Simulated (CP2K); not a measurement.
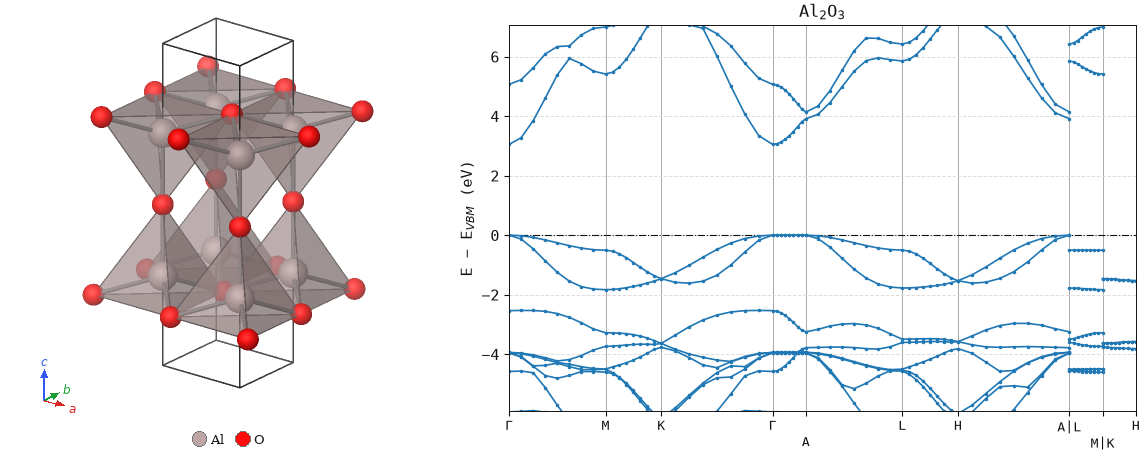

Band structure, beside the structure. Energies are counted from the top of the valence band.

System: Al₂O₃, space group P-3m1, 5 atoms in the cell.

Space group P-3m1 (No. 164). a = 3.017 Å, b = 3.017 Å, c = 7.575 Å, α = 90.00°, β = 90.00°, γ = 120.00°
| atom | site | symmetry | x | y | z |
| --- | --- | --- | --- | --- | --- |
| Al | 2c | 3m. | 0.0000 | 0.0000 | 0.7220 |
| O | 1b | -3m. | 0.0000 | 0.0000 | 0.5000 |
| O | 2d | 3m. | 0.6667 | 0.3333 | 0.8005 |

Method: TB-mBJ, POTENTIAL_UZH Al GTH-PBE-q3, O GTH-PBE-q6; TZVP-MOLOPT-PBE-GTH basis, no spin polarisation, no spin-orbit coupling, 10×10×4 k mesh, Fermi-Dirac smearing of 0.05 eV (CP2K).

**Is there a gap? Give its size, its kind and where the band edges lie.**

The bands leave a gap. The gap along this path is 3.05 eV and direct: both edges lie at Γ.

**How many bands meet at the valence-band top?**

Two bands meet at the valence-band top at Γ: it is doubly degenerate (spin aside).

**What are the direct gaps at M, A and L?**

The direct gaps are 5.92 eV at M, 3.91 eV at A and 6.36 eV at L.

This is a model potential without an energy functional, so only levels have meaning. The potentials were made for another functional. The basis of atomic orbitals isn't converged, which shifts gaps and empty levels. With pseudopotentials the parameter c of TB-mBJ lacks the core density, which can leave the gap too small. The usual form of Al2O3 is corundum.

The TB-mBJ band structure behind this (5 atoms in its input) needed 1.7 min (wall time) on 3 MPI ranks of Arm Neoverse V1. The command was `OMP_NUM_THREADS=1 mpirun -n 3 cp2k.psmp -i al2o3_bands.inp -o al2o3_bands.out`. The host was shared with other jobs, which can slow a run.
